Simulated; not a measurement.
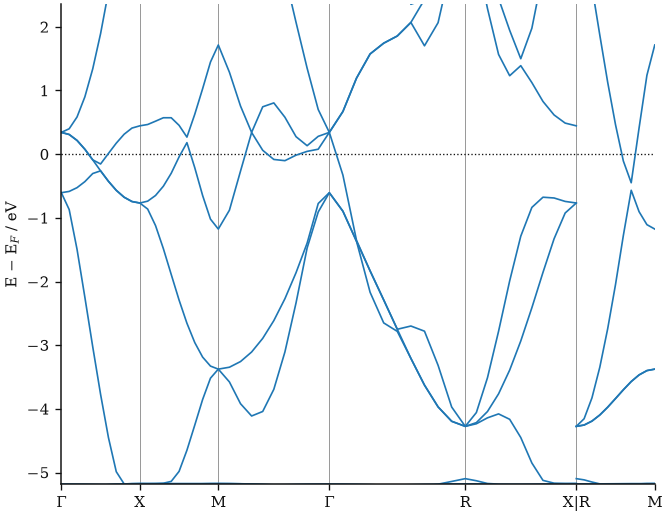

Band structure. Energies are counted from the Fermi level.

Q: Which of these calculations gave it?
A. CsCl-type LuAs, space group Pm-3m, 2 atoms in the cell, relaxed with r2SCAN (cubic a = 3.495 Å); PBE
B. rocksalt LaBi, space group Fm-3m (No. 225), 2 atoms in the primitive cell (cubic a = 6.565 Å); revPBE
C. P, space group Cmce, 4 atoms in the primitive cell (a = 5.71 Å, b = 5.71 Å, c = 4.54 Å, α = 90.00°, β = 90.00°, γ = 146.44°); PBE

A: A. A metal: bands cross the Fermi level along this path. At Γ the nearest levels lie 0.60 eV below and 0.34 eV above the Fermi level. A simple cubic lattice: the path Γ–X–M–Γ–R–X|R–M runs through the special points of its Brillouin zone.

Method: PBE, built-in PAW set, no spin polarisation, no spin-orbit coupling, 8×8×8 k mesh, 420 eV cutoff, Fermi-Dirac smearing of 0.02 eV.

Spin-orbit coupling is left out, which matters for Lu and As. Semilocal functionals put the filled 4f levels of Lu too high. The cell was built by a generator and needn't be a form met in nature. Bands are joined in order of energy, so crossings between the computed points show as kinks or gaps.

Wall-clock times: revPBE band structure (2 atoms), 3.3 s; PBE band structure (2 runs, 2 to 4 atoms), 4.2 to 13 s each. They ran on 2 threads of Arm Neoverse V1 or Intel Xeon at 2.5 GHz (Skylake/Cascade Lake), where recorded. This isn't a like-for-like benchmark. Some hosts were shared, so the times are rough. The program was a development build.
